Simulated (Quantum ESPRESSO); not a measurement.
**Se: projected density-of-states run (part 1 of 2)**

Se (P-1, 1 atom in the cell), computed with Kohn-Sham DFT of a periodic cell, PBEsol with D3, PseudoDojo 0.5 SR PBE standard, no spin polarisation (Quantum ESPRESSO 7.5).

The structure derives from a Materials Project entry.

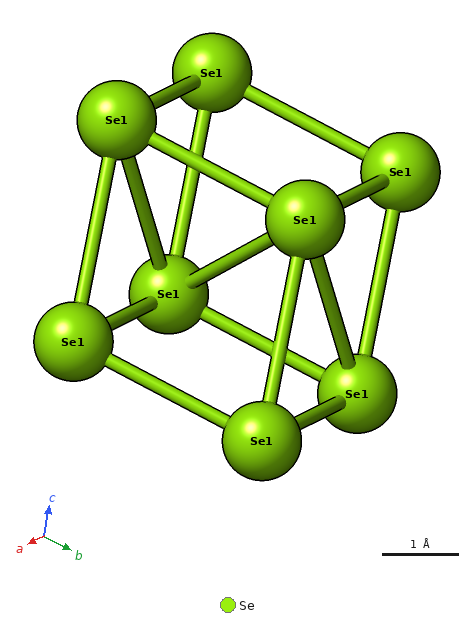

**Figure 1.** The structure as given in the input (ball-and-stick view of the cell of the calculation, set on other vectors, seen slightly off an axis; atoms are numbered from 1 in the order of the input). An atom can appear more than once, as a periodic image.

### Input
```
&CONTROL
  calculation = 'scf'
  prefix = 'pwscf'
  outdir = './tmp'
  pseudo_dir = './pseudo'
  tprnfor = .true.
  tstress = .true.
  disk_io = 'low'
/
&SYSTEM
  ibrav = 0
  nat = 1
  ntyp = 1
  ecutwfc = 86
  nbnd = 14
  input_dft = 'pbesol'
  occupations = 'smearing'
  smearing = 'mp'
  degauss = 0.00999582
  vdw_corr = 'grimme-d3'
  dftd3_version = 3
/
&ELECTRONS
  conv_thr = 2d-10
  electron_maxstep = 120
  mixing_beta = 0.5
/
ATOMIC_SPECIES
Se    78.9710 Se.upf
CELL_PARAMETERS angstrom
  -1.6464361800    1.8448745700    1.4061711000
   1.8910981800   -1.9035463200    1.7095048500
   1.5559664200    1.8130765700   -1.4648428500
ATOMIC_POSITIONS crystal
Se     0.0000000000    0.0000000000    0.0000000000
K_POINTS automatic
11 11 11 0 0 0
```

### File pp_density.in
```
&INPUTPP
  prefix = 'pwscf'
  outdir = './tmp'
  filplot = 'density.dat'
  plot_num = 0
/
&PLOT
  nfile = 1
  filepp(1) = 'density.dat'
  iflag = 3
  output_format = 6
  fileout = 'density.cube'
/
```

### File pp_potential.in
```
&INPUTPP
  prefix = 'pwscf'
  outdir = './tmp'
  filplot = 'potential.dat'
  plot_num = 11
/
&PLOT
  nfile = 1
  filepp(1) = 'potential.dat'
  iflag = 3
  output_format = 6
  fileout = 'potential.cube'
/
```

### File pp_elf.in
```
&INPUTPP
  prefix = 'pwscf'
  outdir = './tmp'
  filplot = 'elf.dat'
  plot_num = 8
/
&PLOT
  nfile = 1
  filepp(1) = 'elf.dat'
  iflag = 3
  output_format = 6
  fileout = 'elf.cube'
/
```

### File nscf.in
```
&CONTROL
  calculation = 'nscf'
  prefix = 'pwscf'
  outdir = './tmp'
  pseudo_dir = './pseudo'
  disk_io = 'low'
/
&SYSTEM
  ibrav = 0
  nat = 1
  ntyp = 1
  ecutwfc = 86
  nbnd = 14
  input_dft = 'pbesol'
  occupations = 'tetrahedra_opt'
  vdw_corr = 'grimme-d3'
  dftd3_version = 3
/
&ELECTRONS
  conv_thr = 1d-08
  electron_maxstep = 120
  mixing_beta = 0.5
/
ATOMIC_SPECIES
Se    78.9710 Se.upf
CELL_PARAMETERS angstrom
  -1.6464361800    1.8448745700    1.4061711000
   1.8910981800   -1.9035463200    1.7095048500
   1.5559664200    1.8130765700   -1.4648428500
ATOMIC_POSITIONS crystal
Se     0.0000000000    0.0000000000    0.0000000000
K_POINTS automatic
17 17 17 0 0 0
```

### File projwfc.in
```
&PROJWFC
  prefix = 'pwscf'
  outdir = './tmp'
  filpdos = 'p'
  Emin = -3
  Emax = 22
  DeltaE = 0.05
/
```

Machine: 1 thread of Intel Xeon @ 2.50GHz (Skylake/Cascade Lake), 16 GiB of memory available, shared host.

Command:
```bash
OMP_NUM_THREADS=1 pw.x -in pw.in > pw.out
OMP_NUM_THREADS=1 pp.x -in pp_density.in > pp_density.out
OMP_NUM_THREADS=1 pp.x -in pp_potential.in > pp_potential.out
OMP_NUM_THREADS=1 pp.x -in pp_elf.in > pp_elf.out
OMP_NUM_THREADS=1 pw.x -in nscf.in > nscf.out
OMP_NUM_THREADS=1 projwfc.x -in projwfc.in > projwfc.out
```

### What the program printed
```
This program is part of the open-source Quantum ESPRESSO suite
     for quantum simulation of materials; please cite
         "P. Giannozzi et al., J. Phys.:Condens. Matter 21 395502 (2009);
         "P. Giannozzi et al., J. Phys.:Condens. Matter 29 465901 (2017);
         "P. Giannozzi et al., J. Chem. Phys. 152 154105 (2020);
          URL
     in publications or presentations arising from this work. More details at

     IMPORTANT: XC functional enforced from input :
     Exchange-correlation= PBESOL
                           (   1   4  10   8   0   0   0)
     Any further DFT definition will be discarded
     Please, verify this is what you really want

     Message from routine setup:
     using ibrav=0 with symmetry is DISCOURAGED, use correct ibrav instead

     G-vector sticks info
     --------------------
     sticks:   dense  smooth     PW     G-vecs:    dense   smooth      PW
     Sum         781     781    269                14197    14197    2787

     Using Slab Decomposition

     bravais-lattice index     =            0
     lattice parameter (alat)  =       5.3755  a.u.
     unit-cell volume          =     131.7019 (a.u.)^3
     number of atoms/cell      =            1
     number of atomic types    =            1
     number of electrons       =        16.00
     number of Kohn-Sham states=           14
     kinetic-energy cutoff     =      86.0000  Ry
     charge density cutoff     =     344.0000  Ry
     scf convergence threshold =      2.0E-10
     mixing beta               =       0.5000
     number of iterations used =            8  plain     mixing
     Exchange-correlation= PBESOL
                           (   1   4  10   8   0   0   0)

     celldm(1)=   5.375476  celldm(2)=   0.000000  celldm(3)=   0.000000
     celldm(4)=   0.000000  celldm(5)=   0.000000  celldm(6)=   0.000000

     crystal axes: (cart. coord. in units of alat)
               a(1) = (  -0.578798   0.648558   0.494334 )
               a(2) = (   0.664808  -0.669184   0.600969 )
               a(3) = (   0.546994   0.637380  -0.514959 )

     reciprocal axes: (cart. coord. in units 2 pi/alat)
               b(1) = ( -0.045339  0.791461  0.931454 )
               b(2) = (  0.765496  0.032622  0.853492 )
               b(3) = (  0.849828  0.797832 -0.051710 )

     PseudoPot. # 1 for Se read from file:
     Se.upf
     Pseudo is Norm-conserving + core correction, Zval = 16.0
     Generated using ONCVPSP code by D. R. Hamann
     Using radial grid of 1214 points,  6 beta functions with:
                l(1) =   0
                l(2) =   0
                l(3) =   1
                l(4) =   1
                l(5) =   2
                l(6) =   2

     atomic species   valence    mass     pseudopotential
     Se               16.00    78.97100     Se( 1.00)

      2 Sym. Ops., with inversion, found

   Cartesian axes

     site n.     atom                  positions (alat units)
         1        Se     tau(   1) = (   0.0000000   0.0000000   0.0000000  )

     --------------------------------------------
     DFT-D3 Dispersion Correction (3-body terms):
     --------------------------------------------
       Reference C6 values for interpolation:

         atom   Coordination number   C6
         Se         0.000           427.35
         Se         0.990           427.57
         Se         1.981           421.05

       Values used:

         atom   Coordination number  R0_AB[au]  C6      C8
         Se         4.693            3.332    421.05  29958.36

         Molecular C6 ( Ry / a.u.^6 ) =       421.05

     number of k points=   666  Methfessel-Paxton smearing, width (Ry)=  0.0100

     Number of k-points >= 100: set verbosity='high' to print them.

     Dense  grid:    14197 G-vectors     FFT dimensions: (  32,  36,  32)

     Initial potential from superposition of free atoms

     starting charge      15.9999, renormalised to      16.0000
     Starting wfcs are    9 randomized atomic wfcs +    5 random wfcs

     Self-consistent Calculation

     iteration #  1     ecut=    86.00 Ry     beta= 0.50
     Davidson diagonalization with overlap
     ethr =  1.00E-02,  avg # of iterations =  6.1

     Threshold (ethr) on eigenvalues was too large:
     Diagonalizing with lowered threshold

     Davidson diagonalization with overlap
     ethr =  1.36E-05,  avg # of iterations =  6.2

     total energy              =    -241.97731714 Ry
     estimated scf accuracy    <       0.00216709 Ry

     iteration #  2     ecut=    86.00 Ry     beta= 0.50
     Davidson diagonalization with overlap
     ethr =  1.35E-05,  avg # of iterations =  1.1

     total energy              =    -241.97744099 Ry
     estimated scf accuracy    <       0.00023594 Ry

     iteration #  3     ecut=    86.00 Ry     beta= 0.50
     Davidson diagonalization with overlap
     ethr =  1.47E-06,  avg # of iterations =  2.4

     total energy              =    -241.97747773 Ry
     estimated scf accuracy    <       0.00001245 Ry

     iteration #  4     ecut=    86.00 Ry     beta= 0.50
     Davidson diagonalization with overlap
     ethr =  7.78E-08,  avg # of iterations =  1.0

     total energy              =    -241.97747856 Ry
     estimated scf accuracy    <       0.00000036 Ry

     iteration #  5     ecut=    86.00 Ry     beta= 0.50
     Davidson diagonalization with overlap
     ethr =  2.24E-09,  avg # of iterations =  2.2

     total energy              =    -241.97747862 Ry
     estimated scf accuracy    <       0.00000002 Ry

     iteration #  6     ecut=    86.00 Ry     beta= 0.50
     Davidson diagonalization with overlap
     ethr =  1.03E-10,  avg # of iterations =  2.4

     total energy              =    -241.97747863 Ry
     estimated scf accuracy    <          6.6E-10 Ry

     iteration #  7     ecut=    86.00 Ry     beta= 0.50
     Davidson diagonalization with overlap
     ethr =  4.13E-12,  avg # of iterations =  2.3

     End of self-consistent calculation

     Number of k-points >= 100: set verbosity='high' to print the bands.

     the Fermi energy is    12.4673 ev

!    total energy              =    -241.97747863 Ry
     estimated scf accuracy    <          1.7E-11 Ry
     smearing contrib. (-TS)   =      -0.00006121 Ry
     internal energy E=F+TS    =    -241.97741742 Ry

     The total energy is F=E-TS. E is the sum of the following terms:
     one-electron contribution =    -108.21571113 Ry
     hartree contribution      =      59.15119813 Ry
     xc contribution           =     -47.90348337 Ry
     ewald contribution        =    -144.99711525 Ry
     DFT-D3 Dispersion         =      -0.01230580 Ry

     convergence has been achieved in   7 iterations

     Forces acting on atoms (cartesian axes, Ry/au):

     atom    1 type  1   force =     0.00000000    0.00000000    0.00000000

     Total force =     0.000000     Total SCF correction =     0.000000

     Computing stress (Cartesian axis) and pressure

          total   stress  (Ry/bohr**3)                   (kbar)     P=      -11.42
  -0.00004505  -0.00023034   0.00034659           -6.63      -33.88       50.99
  -0.00023034  -0.00031139  -0.00020722          -33.88      -45.81      -30.48
   0.00034659  -0.00020722   0.00012359           50.99      -30.48       18.18

=------------------------------------------------------------------------------=
   JOB DONE.
=------------------------------------------------------------------------------=
```

### File pp_density.out
```
This program is part of the open-source Quantum ESPRESSO suite
     for quantum simulation of materials; please cite
         "P. Giannozzi et al., J. Phys.:Condens. Matter 21 395502 (2009);
         "P. Giannozzi et al., J. Phys.:Condens. Matter 29 465901 (2017);
         "P. Giannozzi et al., J. Chem. Phys. 152 154105 (2020);
          URL
     in publications or presentations arising from this work. More details at

     ./tmp/pwscf.save/

     IMPORTANT: XC functional enforced from input :
     Exchange-correlation= PBESOL
                           (   1   4  10   8   0   0   0)
     Any further DFT definition will be discarded
     Please, verify this is what you really want

     G-vector sticks info
     --------------------
     sticks:   dense  smooth     PW     G-vecs:    dense   smooth      PW
     Sum         781     781    269                14197    14197    2787

     Using Slab Decomposition

     Calling punch_plot, plot_num =   0
     Writing data to file  density.dat
     Reading data from file  density.dat

     Writing data to be plotted to file density.cube
     Plot Type: 3D                     Output format: Gaussian cube

=------------------------------------------------------------------------------=
   JOB DONE.
=------------------------------------------------------------------------------=
```

### File pp_potential.out
```
This program is part of the open-source Quantum ESPRESSO suite
     for quantum simulation of materials; please cite
         "P. Giannozzi et al., J. Phys.:Condens. Matter 21 395502 (2009);
         "P. Giannozzi et al., J. Phys.:Condens. Matter 29 465901 (2017);
         "P. Giannozzi et al., J. Chem. Phys. 152 154105 (2020);
          URL
     in publications or presentations arising from this work. More details at

     ./tmp/pwscf.save/

     IMPORTANT: XC functional enforced from input :
     Exchange-correlation= PBESOL
                           (   1   4  10   8   0   0   0)
     Any further DFT definition will be discarded
     Please, verify this is what you really want

     G-vector sticks info
     --------------------
     sticks:   dense  smooth     PW     G-vecs:    dense   smooth      PW
     Sum         781     781    269                14197    14197    2787

     Using Slab Decomposition

     Calling punch_plot, plot_num =  11
     Writing data to file  potential.dat
     Reading data from file  potential.dat

     Writing data to be plotted to file potential.cube
     Plot Type: 3D                     Output format: Gaussian cube

=------------------------------------------------------------------------------=
   JOB DONE.
=------------------------------------------------------------------------------=
```

Run time: the Quantum ESPRESSO run behind this took 10 min of wall time on one thread of Intel Xeon Platinum 8259CL (Skylake/Cascade Lake). The machine was shared with other jobs.
